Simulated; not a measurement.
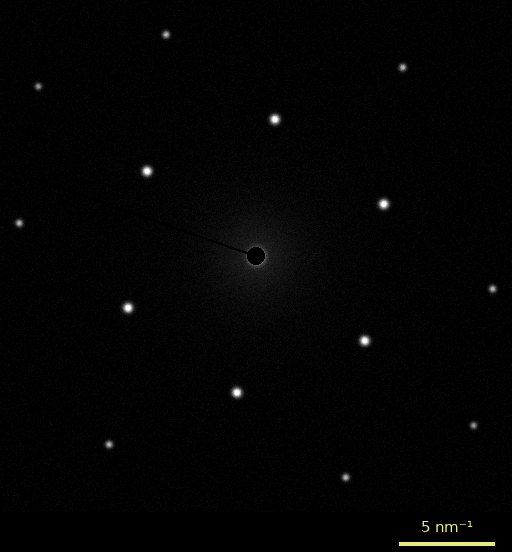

The pattern is a kinematic simulation for 200 kV electrons (no multiple scattering; isotropic B = 0.8 Å²).

Phase: Ir, space group Fm-3m (No. 225), a = 3.888 Å. Structure: the end point of a relaxation with DFT, RPBE, plane waves (420 eV) with PAW, scalar-relativistic.

```
Ir
1.0
     3.88797    0.00000    0.00000
     0.00000    3.88797    0.00000
     0.00000    0.00000    3.88797
Ir
4
Direct
  0.00000 0.00000 0.00000
  0.00000 0.50000 0.50000
  0.50000 0.00000 0.50000
  0.50000 0.50000 0.00000
```

Measure the pattern against the scale bar and name the zone.

Answer. The spots form a hexagonal net with both shortest vectors at d = 1.37 Å, 60.0° apart. They index as -2 2 0 and -2 0 2, so the zone axis is [111] (or an equivalent direction of <111>).

Which reflections of this zone are missing, and why?

Answer. The lattice centring (F) removes all reflections that break h + k = 2n, h + l = 2n.

Run time: a run of the RPBE relaxation behind this needed 1.2 s of wall time on 4 threads (processor not recorded). The program was a development build.
